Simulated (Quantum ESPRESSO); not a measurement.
Fields calculation of Te (part 2 of 2)

The same run, continued: Te (P1, 3 atoms in the cell); Kohn-Sham DFT of a periodic cell, PBE, spin-orbit coupling, PseudoDojo 0.4 FR PBE stringent, no spin polarisation (Quantum ESPRESSO 7.5); cutoff 1224.51 eV, 3×3×2 k-mesh, fixed occupations. The structure derives from an entry of the Crystallography Open Database.

Log, continued:
```
  -149.4892-149.4892-149.4845-149.4845-149.4738-149.4738-106.3054-106.3054
  -106.3008-106.3008-106.2898-106.2898 -96.6552 -96.6552 -96.6509 -96.6509
   -96.6381 -96.6381 -96.5366 -96.5366 -96.5315 -96.5315 -96.5221 -96.5221
   -27.8410 -27.8409 -27.8265 -27.8263 -27.8037 -27.8036 -27.6928 -27.6926
   -27.6813 -27.6811 -27.6722 -27.6722 -26.4156 -26.4150 -26.3937 -26.3933
   -26.3469 -26.3467 -26.2834 -26.2830 -26.2714 -26.2699 -26.2502 -26.2500
   -26.2186 -26.2182 -26.1959 -26.1952 -26.1884 -26.1879  -2.0501  -2.0496
    -0.4575  -0.4513  -0.2692  -0.2632   5.6249   5.8011   5.8213   5.8468
     7.0130   7.0863   7.1557   7.2882   7.3730   7.4130   7.6935   7.7149
    12.9069  12.9236  13.3104  13.3196  13.5818  13.5906  15.1872  15.1902
    16.0542  16.0639  16.2961  16.3201  18.8072  18.8234  19.1031  19.1222
    19.5937  19.6013  21.1155  21.1205  21.1971  21.2223  22.4411  22.4775

          k = 0.3319 0.6003-0.3820 (  9912 PWs)   bands (ev):

  -149.4892-149.4892-149.4845-149.4845-149.4738-149.4738-106.3054-106.3054
  -106.3008-106.3008-106.2898-106.2898 -96.6552 -96.6552 -96.6509 -96.6509
   -96.6381 -96.6381 -96.5366 -96.5366 -96.5315 -96.5315 -96.5221 -96.5221
   -27.8441 -27.8440 -27.8207 -27.8205 -27.8064 -27.8063 -27.6917 -27.6914
   -27.6840 -27.6837 -27.6708 -27.6708 -26.4233 -26.4232 -26.3746 -26.3744
   -26.3587 -26.3580 -26.2850 -26.2847 -26.2674 -26.2659 -26.2542 -26.2539
   -26.2121 -26.2115 -26.2032 -26.2024 -26.1859 -26.1855  -1.5857  -1.5831
    -1.3392  -1.3355   0.2189   0.2200   5.0603   5.0808   5.1623   5.2115
     5.3316   5.3526   9.2385   9.2427  10.1034  10.1263  10.3652  10.4880
    10.5416  10.5600  11.5193  11.5893  11.8122  11.8151  16.2209  16.2241
    16.7559  16.7647  16.8901  16.8944  17.4773  17.4854  17.8511  17.8587
    17.9529  17.9609  21.3580  21.3644  21.9281  21.9496  22.2366  22.2642

          k = 0.3324-0.1968 0.0055 (  9894 PWs)   bands (ev):

  -149.4892-149.4892-149.4845-149.4845-149.4738-149.4738-106.3054-106.3054
  -106.3008-106.3008-106.2898-106.2898 -96.6552 -96.6552 -96.6509 -96.6509
   -96.6381 -96.6381 -96.5366 -96.5366 -96.5315 -96.5315 -96.5221 -96.5221
   -27.8414 -27.8411 -27.8265 -27.8261 -27.8040 -27.8035 -27.6919 -27.6918
   -27.6819 -27.6817 -27.6727 -27.6726 -26.4159 -26.4156 -26.3938 -26.3932
   -26.3467 -26.3466 -26.2849 -26.2845 -26.2714 -26.2710 -26.2487 -26.2475
   -26.2164 -26.2157 -26.1977 -26.1972 -26.1884 -26.1879  -2.6562  -2.6555
    -0.5281  -0.5240   0.3445   0.3473   5.4441   5.5032   6.0072   6.1586
     6.6647   6.8650   7.7022   7.7654   9.2583   9.3782   9.4669   9.5971
    11.2046  11.2793  11.4813  11.5415  12.8669  12.8831  13.6755  13.7078
    16.3751  16.4004  17.5419  17.5557  18.3662  18.3883  18.9837  18.9976
    19.5552  19.6100  19.7749  19.8341  20.4864  20.5002  21.1417  21.1695

          k = 0.3277-0.1941-0.3765 (  9915 PWs)   bands (ev):

  -149.4892-149.4892-149.4845-149.4845-149.4738-149.4738-106.3054-106.3054
  -106.3008-106.3008-106.2898-106.2898 -96.6552 -96.6552 -96.6509 -96.6509
   -96.6381 -96.6381 -96.5366 -96.5366 -96.5315 -96.5315 -96.5221 -96.5221
   -27.8443 -27.8441 -27.8211 -27.8209 -27.8065 -27.8061 -27.6912 -27.6910
   -27.6838 -27.6836 -27.6718 -27.6716 -26.4237 -26.4236 -26.3750 -26.3746
   -26.3585 -26.3583 -26.2873 -26.2867 -26.2666 -26.2653 -26.2535 -26.2521
   -26.2107 -26.2091 -26.2027 -26.2012 -26.1885 -26.1873  -2.1029  -2.1018
    -1.6703  -1.6688   0.9103   0.9119   5.1861   5.2192   6.5002   6.5928
     6.9075   7.0213   8.0154   8.1273   8.3369   8.4374   9.2911   9.3811
    11.5447  11.6918  12.0382  12.0892  12.6644  12.9034  14.7816  14.9271
    15.9190  15.9455  17.0714  17.1050  17.5247  17.5823  18.3948  18.4485
    18.9177  18.9424  19.2053  19.2374  20.0627  20.0751  20.2691  20.2815

     highest occupied, lowest unoccupied level (ev):    10.4880   10.5361

!    total energy              =   -1686.66342330 Ry
     estimated scf accuracy    <          4.5E-10 Ry

     The total energy is the sum of the following terms:
     one-electron contribution =   -1268.35492211 Ry
     hartree contribution      =     596.37374239 Ry
     xc contribution           =    -221.13413364 Ry
     ewald contribution        =    -793.54810994 Ry

     convergence has been achieved in   9 iterations

     Forces acting on atoms (cartesian axes, Ry/au):

     atom    1 type  1   force =    -0.00059674   -0.00336289    0.00151487
     atom    2 type  1   force =     0.00412041    0.00124955   -0.00725351
     atom    3 type  1   force =    -0.00352368    0.00211334    0.00573864

     Total force =     0.011616     Total SCF correction =     0.000131

     Computing stress (Cartesian axis) and pressure

          total   stress  (Ry/bohr**3)                   (kbar)     P=        8.77
   0.00000041   0.00003715   0.00006547            0.06        5.46        9.63
   0.00003715   0.00009376  -0.00007724            5.46       13.79      -11.36
   0.00006547  -0.00007724   0.00008462            9.63      -11.36       12.45

=------------------------------------------------------------------------------=
   JOB DONE.
=------------------------------------------------------------------------------=
```

File pp_density.out:
```
This program is part of the open-source Quantum ESPRESSO suite
     for quantum simulation of materials; please cite
         "P. Giannozzi et al., J. Phys.:Condens. Matter 21 395502 (2009);
         "P. Giannozzi et al., J. Phys.:Condens. Matter 29 465901 (2017);
         "P. Giannozzi et al., J. Chem. Phys. 152 154105 (2020);
          URL
     in publications or presentations arising from this work. More details at

     ./tmp/pwscf.save/

     IMPORTANT: XC functional enforced from input :
     Exchange-correlation= PBE
                           (   1   4   3   4   0   0   0)
     Any further DFT definition will be discarded
     Please, verify this is what you really want

     G-vector sticks info
     --------------------
     sticks:   dense  smooth     PW     G-vecs:    dense   smooth      PW
     Sum        1763    1763    495                79179    79179   11823

     Using Slab Decomposition

     Calling punch_plot, plot_num =   0
     Writing data to file  density.dat
     Reading data from file  density.dat

     Writing data to be plotted to file density.cube
     Plot Type: 3D                     Output format: Gaussian cube

=------------------------------------------------------------------------------=
   JOB DONE.
=------------------------------------------------------------------------------=
```

File pp_potential.out:
```
This program is part of the open-source Quantum ESPRESSO suite
     for quantum simulation of materials; please cite
         "P. Giannozzi et al., J. Phys.:Condens. Matter 21 395502 (2009);
         "P. Giannozzi et al., J. Phys.:Condens. Matter 29 465901 (2017);
         "P. Giannozzi et al., J. Chem. Phys. 152 154105 (2020);
          URL
     in publications or presentations arising from this work. More details at

     ./tmp/pwscf.save/

     IMPORTANT: XC functional enforced from input :
     Exchange-correlation= PBE
                           (   1   4   3   4   0   0   0)
     Any further DFT definition will be discarded
     Please, verify this is what you really want

     G-vector sticks info
     --------------------
     sticks:   dense  smooth     PW     G-vecs:    dense   smooth      PW
     Sum        1763    1763    495                79179    79179   11823

     Using Slab Decomposition

     Calling punch_plot, plot_num =  11
     Writing data to file  potential.dat
     Reading data from file  potential.dat

     Writing data to be plotted to file potential.cube
     Plot Type: 3D                     Output format: Gaussian cube

=------------------------------------------------------------------------------=
   JOB DONE.
=------------------------------------------------------------------------------=
```

File pp_potential_ks.out:
```
This program is part of the open-source Quantum ESPRESSO suite
     for quantum simulation of materials; please cite
         "P. Giannozzi et al., J. Phys.:Condens. Matter 21 395502 (2009);
         "P. Giannozzi et al., J. Phys.:Condens. Matter 29 465901 (2017);
         "P. Giannozzi et al., J. Chem. Phys. 152 154105 (2020);
          URL
     in publications or presentations arising from this work. More details at

     ./tmp/pwscf.save/

     IMPORTANT: XC functional enforced from input :
     Exchange-correlation= PBE
                           (   1   4   3   4   0   0   0)
     Any further DFT definition will be discarded
     Please, verify this is what you really want

     G-vector sticks info
     --------------------
     sticks:   dense  smooth     PW     G-vecs:    dense   smooth      PW
     Sum        1763    1763    495                79179    79179   11823

     Using Slab Decomposition

     Calling punch_plot, plot_num =   1
     Writing data to file  potential_ks.dat
     Reading data from file  potential_ks.dat

     Writing data to be plotted to file potential_ks.cube
     Plot Type: 3D                     Output format: Gaussian cube

=------------------------------------------------------------------------------=
   JOB DONE.
=------------------------------------------------------------------------------=
```

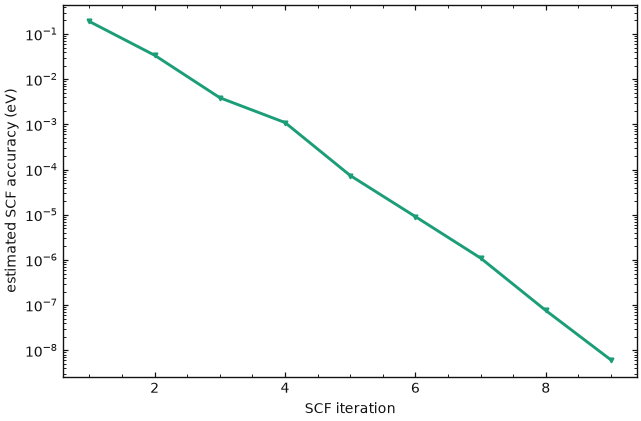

**Figure 1.** Convergence of the self-consistent field: estimated SCF accuracy against the iteration. The field takes 9 iterations in all.

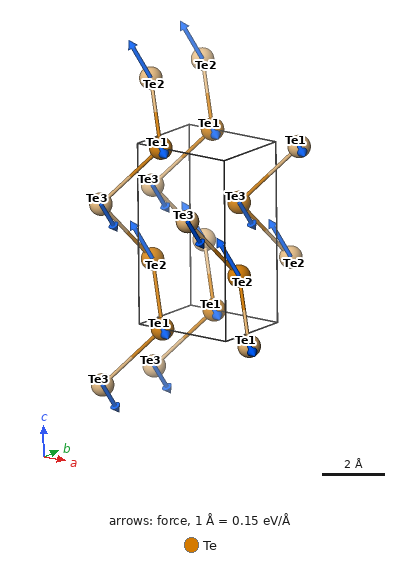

**Figure 2.** Forces on the atoms as blue arrows (ball-and-stick view of the cell of the calculation, set on other vectors, seen slightly off an axis; neighbours outside the cell are drawn fainter; atoms are numbered from 1 in the order of the input). The largest act on Te2 (0.22 eV/Å); Te3 (0.18 eV/Å); Te1 (0.10 eV/Å). 

This output came from the following input.

Input file:
```
&CONTROL
  calculation = 'scf'
  prefix = 'pwscf'
  outdir = './tmp'
  pseudo_dir = './pseudo'
  tprnfor = .true.
  tstress = .true.
  disk_io = 'low'
/
&SYSTEM
  ibrav = 0
  A = 4.52519702
  nat = 3
  ntyp = 1
  ecutwfc = 90
  nbnd = 96
  occupations = 'fixed'
  noncolin = .true.
  lspinorb = .true.
/
&ELECTRONS
  conv_thr = 6d-10
  electron_maxstep = 120
  mixing_beta = 0.5
/
ATOMIC_SPECIES
Te   127.6000 Te.upf
CELL_PARAMETERS alat
   0.9999096128   -0.0053884947   -0.0123179167
  -0.5046215645    0.8420128412    0.0121203563
  -0.0163831541    0.0091556235    1.3090225627
ATOMIC_POSITIONS alat
Te     0.3620555633    0.6115723973   -0.0001444167
Te    -0.1466653036    0.2326052033    0.8759420844
Te     0.2635146345    0.0016023694    0.4330273346
K_POINTS automatic
3 3 2 0 0 0
```

File pp_density.in:
```
&INPUTPP
  prefix = 'pwscf'
  outdir = './tmp'
  filplot = 'density.dat'
  plot_num = 0
/
&PLOT
  nfile = 1
  filepp(1) = 'density.dat'
  iflag = 3
  output_format = 6
  fileout = 'density.cube'
/
```

File pp_potential.in:
```
&INPUTPP
  prefix = 'pwscf'
  outdir = './tmp'
  filplot = 'potential.dat'
  plot_num = 11
/
&PLOT
  nfile = 1
  filepp(1) = 'potential.dat'
  iflag = 3
  output_format = 6
  fileout = 'potential.cube'
/
```

File pp_potential_ks.in:
```
&INPUTPP
  prefix = 'pwscf'
  outdir = './tmp'
  filplot = 'potential_ks.dat'
  plot_num = 1
/
&PLOT
  nfile = 1
  filepp(1) = 'potential_ks.dat'
  iflag = 3
  output_format = 6
  fileout = 'potential_ks.cube'
/
```

Launched with:
```bash
OMP_NUM_THREADS=1 pw.x -in pw.in > pw.out
OMP_NUM_THREADS=1 pp.x -in pp_density.in > pp_density.out
OMP_NUM_THREADS=1 pp.x -in pp_potential.in > pp_potential.out
OMP_NUM_THREADS=1 pp.x -in pp_potential_ks.in > pp_potential_ks.out
```

Summary:

- outcome: converged
- space group (tolerance 0.01 Å): P1 (1)
- electrons treated: 72
- free energy: −22948.2249 eV
- gap on the k-point mesh: 0.05 eV
- pressure: 0.88 GPa
- largest force (length of the vector): 0.217 eV/Å
- hardware: 1 thread of Intel Xeon @ 2.60GHz (Ice Lake), 24 GiB of memory available, shared host
- wall time: 4.2 min
- peak memory: 0.62 GiB

Notes:

Points of doubt noted for this run: coarse mesh. The k-point mesh is coarse for a cell of this size, so the results may not be converged.
